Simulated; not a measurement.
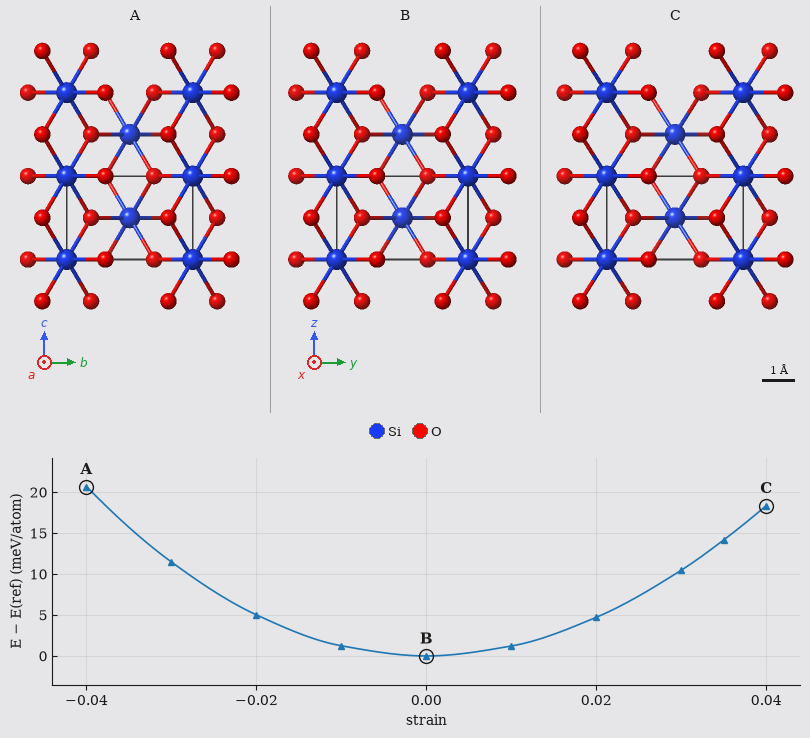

A crystal of SiO$_{2}$ (P4_2/mnm): the cell is strained along y alone, with the atoms kept at their fractional coordinates. x, y and z are the Cartesian axes of the input. The lettered frames are marked on the plot. A ball-and-stick model of the cell of the calculation, repeated 2 × 1 × 2 with one cell outlined, seen along the a axis.

The calculation used DFT PBE, scalar-relativistic, plane waves, PAW. Settings: plane-wave cutoff 420 eV; k-point mesh 6 × 6 × 8; occupations gaussian; smearing width 0.05 eV; no spin polarisation. Energies (free energies at the smearing named) are counted from the relaxed crystal.

Q: Describe the profile.

A: Of the computed points the lowest is at the strain 0.00, 0.0 meV/atom. At the ends of the scan the energy is 20.7 meV/atom (−0.04) and 18.4 meV/atom (0.04). The curvature at zero strain, (1/V) d²E/dε², is about 480 GPa; it is C₂₂ with clamped ions. The distortion takes the space group from P4_2/mnm to Pnnm. At the strain −0.04 the cell of the drawing goes b 4.236 → 4.067 Å.

The computed points:

```tsv
strain	E − E(ref) (meV/atom)
−0.040	20.7
−0.030	11.5
−0.020	5.0
−0.010	1.2
0.000	0.0
0.010	1.2
0.020	4.7
0.030	10.5
0.035	14.2
0.040	18.4
```

Run times: 10 of the runs behind this (PBE single point; inputs of 6 atoms) took 10 to 15 s of wall time each (median 11 s), on one thread of AMD EPYC 7571. Launch command: `dft run input.yaml --threads 1 --pin off --max-ram 2560MiB --backend cpu --events-out ev --progress --plain --runs-dir out`. The hosts were shared with other jobs. The program was a development build.
